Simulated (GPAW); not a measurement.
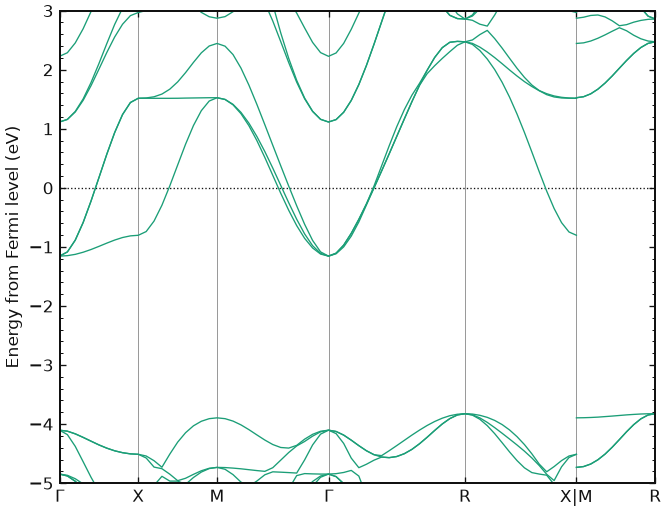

Band structure. Energies are counted from the Fermi level.

### What lattice type does the k path imply?

A simple cubic lattice: the path Γ–X–M–Γ–R–X|M–R runs through the special points of its Brillouin zone.

System: cubic perovskite-type BaTaO₃, space group Pm-3m, 5 atoms in the cell.

Space group Pm-3m (No. 221). a = 4.131 Å, b = 4.131 Å, c = 4.131 Å, α = 90.00°, β = 90.00°, γ = 90.00°
```tsv
atom	site	symmetry	x	y	z
Ta	1b	m-3m	0.5000	0.5000	0.5000
Ba	1a	m-3m	0.0000	0.0000	0.0000
O	3c	4/mm.m	0.5000	0.5000	0.0000
```

Method: PBEsol, PAW data sets generated in the run's folder for this functional, no spin polarisation, no spin-orbit coupling, 7×7×7 k mesh, 800 eV cutoff, Fermi-Dirac smearing of 0.05 eV (GPAW 26.7.0).

### Does this material conduct, going by its bands?

A metal: 3 bands cross the Fermi level along this path.

### Which levels at Γ lie nearest to the Fermi level?

At Γ the nearest levels lie 1.16 eV below and 1.11 eV above the Fermi level.

An odd number of electrons without spin polarisation forces a metal. Spin-orbit coupling is left out, which matters for Ta. The cell is at −7 GPa in this functional. The cell comes from a database of computed structures, and whether it is the stable form of this composition wasn't checked. Bands are joined in order of energy, so crossings between the computed points show as kinks or gaps.

Run time: the PBEsol band structure behind this (5 atoms in its input) took 2 min (wall time) on one thread of Intel Xeon 6975P-C (Granite Rapids). The host was shared, so the time is rough.
